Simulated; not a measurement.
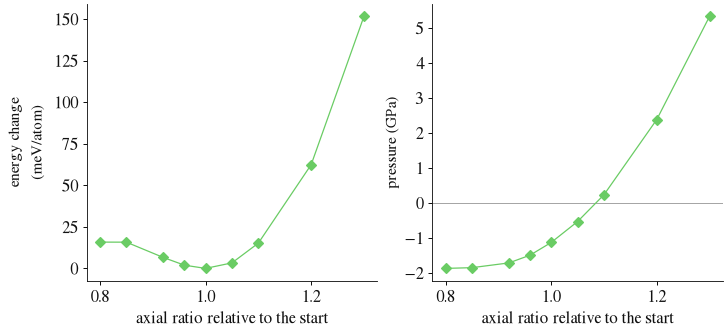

The figure shows the energy change and pressure against relative axial ratio for Sb, space group I4/mmm (No. 139).

Cell as given: a = 3.511 Å, b = 3.511 Å, c = 3.511 Å, α = 126.63°, β = 126.63°, γ = 78.85°; 1 atom.

Computed with an electronic-structure code: deformation of a crystal at fixed volume, lengths along the axis scaled against those across it, fractional coordinates fixed, by plane-wave density functional theory with PAW datasets, free energies less that of the undisturbed cell, pressure positive in compression; scalar-relativistic. Level: PBEsol, no spin polarisation.

- wave cutoff: 420 eV
- k mesh: 24×24×24
- occupations: Gaussian
- smearing width: 0.15 eV
- k shift: (0, 0, 0) (mesh steps)
- start: as given
- path: tetragonal
- axis direction: (0, 0, 1) (Cartesian unit vector)

Give the values behind the plot as a table.

```
axial ratio relative to the start  energy change (meV/atom)  pressure (GPa)
                             0.80                        16          -1.871
                             0.85                        16          -1.850
                             0.92                         7          -1.714
                             0.96                         2          -1.493
                             1.00                         0          -1.130
                             1.05                         3          -0.532
                             1.10                        15           0.234
                             1.20                        62           2.383
                             1.30                       152           5.331
```

Note: reference crystal is not relaxed; the atomic fractions, and in a volume scan the shape, are frozen while scaling, which makes layered, chain and framework solids too stiff.

Run times: 9 of the runs behind this (PBEsol single point) took 5.8 to 6.9 s of wall time each (median 5.9 s), on one thread (processor not recorded). The program was a development build.
